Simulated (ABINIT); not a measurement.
Geometry relaxation, with input and output: TiP (part 1 of 4)

System: TiP (P6₃/mmc, 4 atoms in the cell).
Method: Kohn-Sham DFT of a periodic cell, LDA, JTH PAW LDA v2.0, no spin polarisation (ABINIT 10.8.3).

The structure derives from a Materials Project entry.

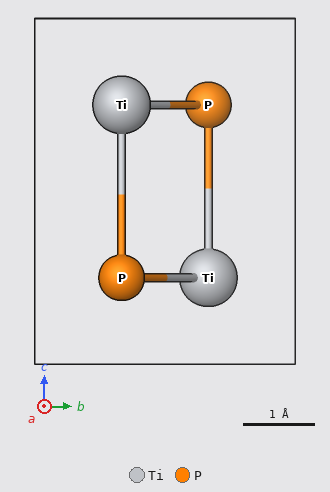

*The structure as given in the input (ball-and-stick view of the cell of the calculation, along the a axis). An atom can appear more than once, as a periodic image.*

Near neighbours in the periodic cell (some may lie outside the picture): Ti has 5 P at 2.44 Å; P has 5 Ti at 2.44 Å.

**Input file**
```
pp_dirpath "./"
pseudos "Ti.LDA_PW-JTH.xml, P.LDA_PW-JTH.xml"

acell 4.2339101657 4.2339101656 4.870924 Angstrom
rprim
     1.0000000000     0.0000000000     0.0000000000
    -0.5000000000     0.8660254038     0.0000000000
     0.0000000000     0.0000000000     1.0000000000
ntypat 2
znucl 22 15
natom 4
typat 1 1 2 2
xred
     0.3333333333     0.6666666667     0.2500000000
     0.6666666667     0.3333333333     0.7500000000
     0.6666666667     0.3333333333     0.2500000000
     0.3333333333     0.6666666667     0.7500000000
chkprim 0
chksymtnons 0
tolsym 1.0e-6

ecut 544.227725 eV
pawecutdg 40.0

kptopt 1
ngkpt 7 7 6
nshiftk 1
shiftk 0.0 0.0 0.0

ixc 7

nband 21
occopt 3
tsmear 0.05 eV

nstep 100
tolvrs 1.0e-9

iomode 3
prtwf 0
prtden 0
prteig 0
prtebands 0
enunit 2

ionmov 2
ntime 60
tolmxf 5.0e-5
optcell 2
dilatmx 1.08
ecutsm 0.5
```

Run as:
```bash
abinit run.abi > log 2>&1
```

**Output**
```
.Version 10.8.3 of ABINIT
 Symmetries : space group P6_3/m m c (#194); Bravais hP (primitive hexag.)
================================================================================
 Values of the parameters that define the memory need of the present run
     intxc =       0    ionmov =       2      iscf =      17    lmnmax =      18
     lnmax =       6     mgfft =      45  mpssoang =       3    mqgrid =    3001
     natom =       4  nloc_mem =       2    nspden =       1   nspinor =       1
    nsppol =       1      nsym =      24    n1xccc =       1    ntypat =       2
    occopt =       3   xclevel =       1
       mpw =        2762          nfft =       58320          nkpt =          32
 PAW method is used; the additional fine FFT grid is defined by:
   mgfftf=        60    nfftf =    150000
================================================================================
================================================================================

--------------------------------------------------------------------------------
------------- Echo of variables that govern the present computation ------------
--------------------------------------------------------------------------------
 -outvars: echo values of preprocessed input variables --------
            acell      8.0009306549E+00  8.0009306547E+00  9.2047123401E+00 Bohr
              amu      4.78800000E+01  3.09737620E+01
          chkprim           0
      chksymtnons           0
          dilatmx      1.08000000E+00
             ecut      2.00000000E+01 Hartree
           ecutsm      5.00000000E-01 Hartree
           enunit           2
           ionmov           2
              ixc           7
         kptrlatt        7    0    0      0    7    0      0    0    6
          kptrlen      5.52282740E+01
            natom           4
            nband          21
            ngfft          36      36      45
          ngfftdg          50      50      60
             nkpt          32
            nstep         100
             nsym          24
            ntime          60
           ntypat           2
           occopt           3
          optcell           2
        pawecutdg      4.00000000E+01 Hartree
           prtden           0
        prtebands           0
           prteig           0
            prtwf           0
            rprim      1.0000000000E+00  0.0000000000E+00  0.0000000000E+00
                      -5.0000000000E-01  8.6602540380E-01  0.0000000000E+00
                       0.0000000000E+00  0.0000000000E+00  1.0000000000E+00
          spgroup         194
           tolsym      1.00000000E-06
           tolvrs      1.00000000E-09
           tsmear      1.83746611E-03 Hartree
            typat      1  1  2  2
           useylm           1
           xangst      3.3333216252E-11  2.4444491739E+00  1.2177310000E+00
                       2.1169550829E+00  1.2222245869E+00  3.6531930000E+00
                       2.1169550829E+00  1.2222245869E+00  1.2177310000E+00
                       3.3333216252E-11  2.4444491739E+00  3.6531930000E+00
            xcart      6.2990649613E-11  4.6193394673E+00  2.3011780850E+00
                       4.0004653275E+00  2.3096697337E+00  6.9035342551E+00
                       4.0004653275E+00  2.3096697337E+00  2.3011780850E+00
                       6.2990649613E-11  4.6193394673E+00  6.9035342551E+00
             xred      3.3333333333E-01  6.6666666667E-01  2.5000000000E-01
                       6.6666666667E-01  3.3333333333E-01  7.5000000000E-01
                       6.6666666667E-01  3.3333333333E-01  2.5000000000E-01
                       3.3333333333E-01  6.6666666667E-01  7.5000000000E-01
            znucl       22.00000   15.00000

================================================================================

 chkinp: Checking input parameters for consistency.

================================================================================
== DATASET  1 ==================================================================

--- !DatasetInfo
iteration_state: {dtset: 1, }
dimensions: {natom: 4, nkpt: 32, mband: 21, nsppol: 1, nspinor: 1, nspden: 1, mpw: 2762, }
cutoff_energies: {ecut:  20.0, pawecutdg:  40.0, }
electrons: {nelect:   3.40000000E+01, charge:   0.00000000E+00, occopt:   3.00000000E+00, tsmear:   1.83746611E-03, }
meta: {optdriver: 0, ionmov: 2, optcell: 2, iscf: 17, paral_kgb: 0, }
...

 Exchange-correlation functional for the present dataset will be:
  LDA: Perdew-Wang 92 LSD fit to Ceperley-Alder data - ixc=7
  J.P.Perdew and Y.Wang, PRB 45, 13244 (1992)

 Real(R)+Recip(G) space primitive vectors, cartesian coordinates (Bohr,Bohr^-1):
 R(1)=  8.0009307  0.0000000  0.0000000  G(1)=  0.1249855  0.0721604  0.0000000
 R(2)= -4.0004653  6.9290092  0.0000000  G(2)=  0.0000000  0.1443208  0.0000000
 R(3)=  0.0000000  0.0000000  9.2047123  G(3)=  0.0000000  0.0000000  0.1086400
 Unit cell volume ucvol=  5.1029565E+02 bohr^3
 Angles (23,13,12)=  9.00000000E+01  9.00000000E+01  1.20000000E+02 degrees

 Coarse grid specifications (used for wave-functions):

 getcut: wavevector=  0.0000  0.0000  0.0000  ngfft=  36  36  45
         ecut(hartree)=     23.328   => boxcut(ratio)=   2.06947

 Fine grid specifications (used for densities):

 getcut: wavevector=  0.0000  0.0000  0.0000  ngfft=  50  50  60
         ecut(hartree)=     46.656   => boxcut(ratio)=   2.03295

--- Pseudopotential description ------------------------------------------------
- pspini: atom type   1  psp file is ./Ti.LDA_PW-JTH.xml
 Pseudopotential format is: paw10
 basis_size (lnmax)=  6 (lmn_size= 18), orbitals=   0   0   1   1   2   2
 Spheres core radius: rc_sph= 2.30802695
 Shapefunction is BESSEL type: shapef(r,l)=aa(1,l)*jl(q(1,l)*r)+aa(2,l)*jl(q(2,l)*r)
 Radius for shape functions =  2.01037111
 Compensation charge density is not taken into account in XC energy/potential

- pspini: atom type   2  psp file is ./P.LDA_PW-JTH.xml
 Pseudopotential format is: paw10
 basis_size (lnmax)=  4 (lmn_size=  8), orbitals=   0   0   1   1
 Spheres core radius: rc_sph= 1.60765221
 Shapefunction is SIN type: shapef(r)=[sin(pi*r/rshp)/(pi*r/rshp)]**2
 Radius for shape functions =  1.60765221
 Compensation charge density is not taken into account in XC energy/potential

   1.68829012E+03                                ecore*ucvol(ha*bohr**3)
--------------------------------------------------------------------------------

================================================================================

=== [ionmov= 2] Broyden-Fletcher-Goldfarb-Shanno method (forces)
================================================================================

--- Iteration: ( 1/60) Internal Cycle: (1/1)
--------------------------------------------------------------------------------

---SELF-CONSISTENT-FIELD CONVERGENCE--------------------------------------------

--- !BeginCycle
iteration_state: {dtset: 1, itime: 1, icycle: 1, }
solver: {iscf: 17, nstep: 100, nline: 4, wfoptalg: 10, }
tolerances: {tolvrs: 1.00E-09, }
...

     iter   Etot(hartree)      deltaE(h)  residm     nres2
 ETOT  1  -129.73872665308    -1.297E+02 2.282E+00 2.218E+01
 ETOT  2  -131.00884787054    -1.270E+00 5.480E-02 2.184E+00
 ETOT  3  -131.01072368829    -1.876E-03 5.670E-02 4.781E-01
 ETOT  4  -131.01117954413    -4.559E-04 1.351E-02 4.972E-01
 ETOT  5  -131.01030118060     8.784E-04 9.755E-03 7.380E-02
 ETOT  6  -131.01019599307     1.052E-04 4.924E-03 8.690E-03
 ETOT  7  -131.01018814973     7.843E-06 3.429E-03 1.334E-04
 ETOT  8  -131.01019067763    -2.528E-06 5.945E-03 4.579E-05
 ETOT  9  -131.01019089660    -2.190E-07 2.104E-03 2.743E-05
 ETOT 10  -131.01019084612     5.048E-08 1.733E-03 3.319E-07
 ETOT 11  -131.01019085277    -6.651E-09 5.271E-04 3.775E-08
 ETOT 12  -131.01019085361    -8.377E-10 9.895E-04 1.648E-08
 ETOT 13  -131.01019085372    -1.185E-10 4.225E-04 3.957E-10

 At SCF step   13       nres2   =  3.96E-10 < tolvrs=  1.00E-09 =>converged.

 Cartesian components of stress tensor (hartree/bohr^3)
  sigma(1 1)=  1.83156822E-04  sigma(3 2)=  0.00000000E+00
  sigma(2 2)=  1.83156822E-04  sigma(3 1)=  0.00000000E+00
  sigma(3 3)=  2.43903392E-04  sigma(2 1)= -9.09089460E-14

--- !ResultsGS
iteration_state: {dtset: 1, itime: 1, icycle: 1, }
comment   : Summary of ground state results
lattice_vectors:
- [  8.0009307,   0.0000000,   0.0000000, ]
- [ -4.0004653,   6.9290092,   0.0000000, ]
- [  0.0000000,   0.0000000,   9.2047123, ]
lattice_lengths: [   8.00093,    8.00093,    9.20471, ]
lattice_angles: [ 90.000,  90.000, 120.000, ] # degrees, (23, 13, 12)
lattice_volume:   5.1029565E+02
convergence: {deltae: -1.185E-10, res2:  3.957E-10, residm:  4.225E-04, diffor: null, }
etotal    :  -1.31010191E+02
entropy   :   0.00000000E+00
fermie    :   2.53220609E-01
cartesian_stress_tensor: # hartree/bohr^3
- [  1.83156822E-04,  -9.09089460E-14,   0.00000000E+00, ]
- [ -9.09089460E-14,   1.83156822E-04,   0.00000000E+00, ]
- [  0.00000000E+00,   0.00000000E+00,   2.43903392E-04, ]
pressure_GPa:  -5.9844E+00
xred      :
- [  3.3333E-01,   6.6667E-01,   2.5000E-01, Ti]
- [  6.6667E-01,   3.3333E-01,   7.5000E-01, Ti]
- [  6.6667E-01,   3.3333E-01,   2.5000E-01,  P]
- [  3.3333E-01,   6.6667E-01,   7.5000E-01,  P]
cartesian_forces: # hartree/bohr
- [  4.20676878E-30,  -1.35768751E-27,  -0.00000000E+00, ]
- [  3.78609190E-29,   1.07109158E-27,  -0.00000000E+00, ]
- [ -2.31372283E-28,  -3.64316863E-29,  -0.00000000E+00, ]
- [  1.89304595E-28,   3.23027619E-28,  -0.00000000E+00, ]
force_length_stats: {min:   2.34222973E-28, max:   1.35769403E-27, mean:   7.59521955E-28, }
...

 Integrated electronic density in atomic spheres:
 ------------------------------------------------
 Atom  Sphere_radius  Integrated_density
    1        2.30803         10.24321873
    2        2.30803         10.24321873
    3        1.60765          1.61811156
    4        1.60765          1.61811156

---OUTPUT-----------------------------------------------------------------------

 Cartesian coordinates (xcart) [bohr]
  6.29906496127452E-11  4.61933946733053E+00  2.30117808502781E+00
  4.00046532746641E+00  2.30966973366526E+00  6.90353425508343E+00
  4.00046532746641E+00  2.30966973366526E+00  2.30117808502781E+00
  6.29906496127452E-11  4.61933946733053E+00  6.90353425508343E+00
 Reduced coordinates (xred)
  3.33333333333333E-01  6.66666666666666E-01  2.50000000000000E-01
  6.66666666666666E-01  3.33333333333333E-01  7.50000000000000E-01
  6.66666666666666E-01  3.33333333333333E-01  2.50000000000000E-01
  3.33333333333333E-01  6.66666666666666E-01  7.50000000000000E-01
 Cartesian forces (fcart) [Ha/bohr]; max,rms= 1.35769E-27 5.15352E-28 (free atoms)
  4.20676877994732E-30 -1.35768750993202E-27 -0.00000000000000E+00
  3.78609190195258E-29  1.07109157760234E-27 -0.00000000000000E+00
 -2.31372282897102E-28 -3.64316863098672E-29 -0.00000000000000E+00
  1.89304595097629E-28  3.23027618639549E-28 -0.00000000000000E+00
 Gradient of E wrt nuclear positions in reduced coordinates (gred)
 -3.36580652894299E-29  9.42425828104036E-27 -0.00000000000000E+00
 -3.02922587604869E-28 -7.27014210251685E-27 -0.00000000000000E+00
  1.85119359091864E-27 -6.73161305788597E-28  0.00000000000000E+00
 -1.51461293802434E-27 -1.48095487273491E-27 -0.00000000000000E+00
 Scale of Primitive Cell (acell) [bohr]
  8.00093065486984E+00  8.00093065468086E+00  9.20471234011124E+00
 Real space primitive translations (rprimd) [bohr]
  8.00093065486984E+00  0.00000000000000E+00  0.00000000000000E+00
 -4.00046532734043E+00  6.92900920099579E+00  0.00000000000000E+00
  0.00000000000000E+00  0.00000000000000E+00  9.20471234011124E+00
 Unitary Cell Volume (ucvol) [Bohr^3]=  5.10295648713439E+02
 Angles (23,13,12)= [degrees]
  9.00000000000000E+01  9.00000000000000E+01  1.19999999999554E+02
 Lengths [Bohr]
  8.00093065486984E+00  8.00093065478869E+00  9.20471234011124E+00
 Stress tensor in cartesian coordinates (strten) [Ha/bohr^3]
  1.83156821688390E-04 -9.09089460362152E-14  0.00000000000000E+00
 -9.09089460362152E-14  1.83156821763724E-04  0.00000000000000E+00
  0.00000000000000E+00  0.00000000000000E+00  2.43903391602375E-04
 Total energy (etotal) [Ha]= -1.31010190853724E+02

--- Iteration: ( 2/60) Internal Cycle: (1/1)
--------------------------------------------------------------------------------

---SELF-CONSISTENT-FIELD CONVERGENCE--------------------------------------------

--- !BeginCycle
iteration_state: {dtset: 1, itime: 2, icycle: 1, }
solver: {iscf: 17, nstep: 100, nline: 4, wfoptalg: 10, }
tolerances: {tolvrs: 1.00E-09, }
...

     iter   Etot(hartree)      deltaE(h)  residm     nres2
 ETOT  1  -131.03124663362    -1.310E+02 3.770E+06 8.022E+00
 ETOT  2  -131.03835873007    -7.112E-03 9.612E+02 1.020E+01
 ETOT  3  -131.01175368262     2.661E-02 2.075E+03 1.725E-01
 ETOT  4  -131.01183150122    -7.782E-05 2.402E+02 7.415E-03
 ETOT  5  -131.01182500892     6.492E-06 7.418E+00 1.062E-03
 ETOT  6  -131.01182247756     2.531E-06 5.150E-02 1.891E-04
 ETOT  7  -131.01182227238     2.052E-07 7.623E-03 6.395E-06
 ETOT  8  -131.01182231043    -3.805E-08 1.989E-03 6.304E-07
 ETOT  9  -131.01182231145    -1.015E-09 2.977E-03 1.668E-07
 ETOT 10  -131.01182231139     6.341E-11 5.578E-04 1.949E-08
 ETOT 11  -131.01182231140    -1.774E-11 1.804E-04 3.622E-10

 At SCF step   11       nres2   =  3.62E-10 < tolvrs=  1.00E-09 =>converged.

 Cartesian components of stress tensor (hartree/bohr^3)
  sigma(1 1)=  1.30282802E-04  sigma(3 2)=  0.00000000E+00
  sigma(2 2)=  1.30282802E-04  sigma(3 1)=  0.00000000E+00
  sigma(3 3)=  1.61791206E-04  sigma(2 1)= -9.34948594E-14

--- !ResultsGS
iteration_state: {dtset: 1, itime: 2, icycle: 1, }
comment   : Summary of ground state results
lattice_vectors:
- [  7.9569679,   0.0000000,   0.0000000, ]
- [ -3.9784840,   6.8909363,   0.0000000, ]
- [  0.0000000,   0.0000000,   9.1373605, ]
lattice_lengths: [   7.95697,    7.95697,    9.13736, ]
lattice_angles: [ 90.000,  90.000, 120.000, ] # degrees, (23, 13, 12)
lattice_volume:   5.0101024E+02
convergence: {deltae: -1.774E-11, res2:  3.622E-10, residm:  1.804E-04, diffor: null, }
etotal    :  -1.31011822E+02
entropy   :   0.00000000E+00
fermie    :   2.59908676E-01
cartesian_stress_tensor: # hartree/bohr^3
- [  1.30282802E-04,  -9.34948594E-14,   0.00000000E+00, ]
- [ -9.34948594E-14,   1.30282802E-04,   0.00000000E+00, ]
- [  0.00000000E+00,   0.00000000E+00,   1.61791206E-04, ]
pressure_GPa:  -4.1421E+00
xred      :
- [  3.3333E-01,   6.6667E-01,   2.5000E-01, Ti]
- [  6.6667E-01,   3.3333E-01,   7.5000E-01, Ti]
- [  6.6667E-01,   3.3333E-01,   2.5000E-01,  P]
- [  3.3333E-01,   6.6667E-01,   7.5000E-01,  P]
cartesian_forces: # hartree/bohr
- [  2.49570675E-28,   1.12096899E-27,  -0.00000000E+00, ]
- [ -2.58030698E-28,  -5.00650640E-28,  -0.00000000E+00, ]
- [ -2.07270561E-28,  -4.90881847E-28,  -0.00000000E+00, ]
- [  2.15730584E-28,  -1.29436507E-28,  -0.00000000E+00, ]
force_length_stats: {min:   2.51581983E-28, max:   1.14841500E-27, mean:   6.24019167E-28, }
...

 Integrated electronic density in atomic spheres:
 ------------------------------------------------
 Atom  Sphere_radius  Integrated_density
    1        2.30803         10.26907591
    2        2.30803         10.26907591
    3        1.60765          1.63241048
    4        1.60765          1.63241048

---OUTPUT-----------------------------------------------------------------------
```

Run time: the LDA cell relaxation behind this (4 atoms in its input) took 5.4 min on one thread of Arm Neoverse V2. The host was shared with other jobs, which can slow a run.
